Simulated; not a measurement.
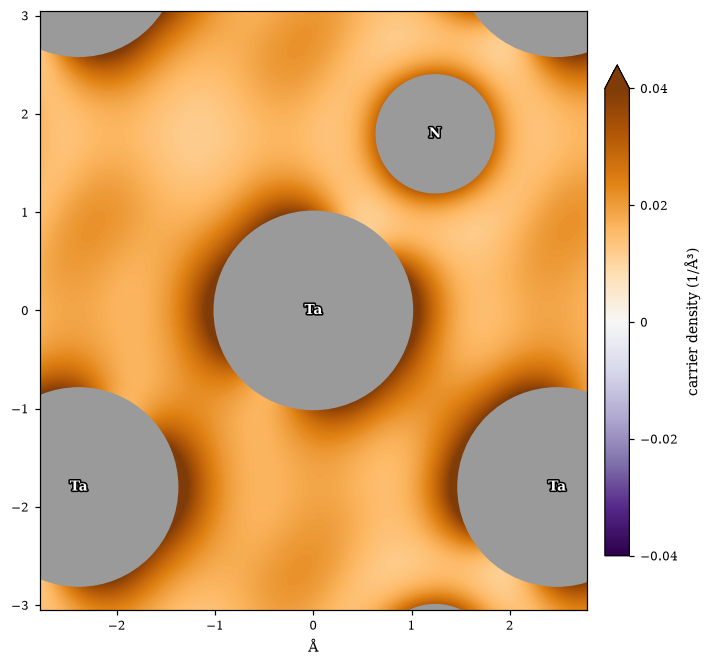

Figure 1: Ta2N. Where the extra electron sits when 0.1 electron is added to the 3-atom cell of the calculation (uniform compensating background, atoms fixed); the change of density for each carrier, counted positive where the carrier is: a map on the (110) plane of the conventional cell, with grey discs over the atomic cores. Cores are masked to 1.0 Å (Ta) and 0.6 Å (N).

Space group P-3m1. The cell comes from a database of computed structures, not from a measurement.

All numbers below come from an electronic-structure code, DFT PBE, scalar-relativistic, plane waves, PAW.

The plotted fields are those of the smooth pseudo-waves, so they aren't physical inside the PAW spheres.

Q: Where does the doped charge go?

A: The added electron is spread through the whole cell, and no element is preferred much beyond its share of the volume; the electrons' screening of the uniform background evens it out. Over the whole cell, outside the cores, it is densest at the edge of the masked core of Ta. The counter-flow of charge adds up to under 0.1 e for each carrier. These are shares of the net change, screening included; the states that take the carrier can be more concentrated.

Of two timed runs behind this (inputs of 3 atoms), the shorter needed 30 s of wall time and the longer 33 s, on 2 threads of Arm Neoverse N1. Launch command: `dft run input.yaml --threads 2 --pin off --max-ram 4096MiB --backend cpu --events-out ev --progress --plain --runs-dir out`. The hosts were shared with other jobs. The program was a development build.
